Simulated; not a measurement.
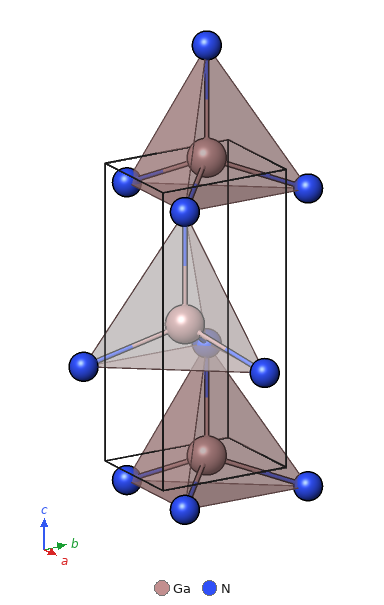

This polyhedral model is shown slightly off an axis. The unit cell is outlined; an atom on or near a face, edge or corner is repeated at each equivalent position. A few atoms beyond the faces are included.

GaN, a = 3.183 Å, b = 3.196 Å, c = 5.184 Å, α = 90.00°, β = 90.00°, γ = 120.39°. Strictly the space group is P2_1 (No. 4, within 0.01 Å). It is a distorted form of a primitive hexagonal structure, space group P6_3mc (No. 186) within 0.25 Å: wurtzite. The cell started as a structure based on an entry of the Crystallography Open Database. The cell was then strained or its atoms displaced on purpose. The program was used for an electronic-structure calculation on it.

This one geometry was computed with an electronic-structure code (DFT, plane waves, PAW) at three levels of theory: r2SCAN, HSE06 and PBE. It was relaxed with r2SCAN and then strained.

Which level gives the highest pressure at this volume, and what does that say about its equilibrium volume?

Highest: PBE (6.2 GPa), which points to the largest equilibrium volume. Lowest, with the smallest volume: r2SCAN (0.0 GPa) and HSE06 (0.0 GPa). Levels within 0.5 GPa of each other can't be told apart.

How does the band gap change with the level of theory?

PBE: a gap of 1.91 eV, direct; r2SCAN: a gap of 2.32 eV, direct; HSE06: a gap of 3.17 eV, direct.

Collect the results in a table.

| level | cutoff (eV) | k-mesh of the run's cell | gap (eV) | pressure (GPa) |
| --- | --- | --- | --- | --- |
| r2SCAN | 500 | 12×12×6 | 2.32 | 0.0 |
| HSE06 | 420 | 6×6×4 | 3.17 | 0.0 |
| PBE | 420 | 12×12×6 | 1.91 | 6.2 |

Gaps are taken on the k-mesh, the band path or extra points of each run.

Wall time of the runs with 4 atoms in the input: PBE single point, 10 s; r2SCAN single point, 23 s; HSE06 single point, 61 s. They ran on 4 threads of Arm Neoverse V1. Launch command: `dft run input.yaml --threads 4 --pin off --max-ram 5529MiB --backend cpu --events-out ev --progress --plain --runs-dir out`. Each time covers all that its run computed. The hosts were shared, and the program was a development build.
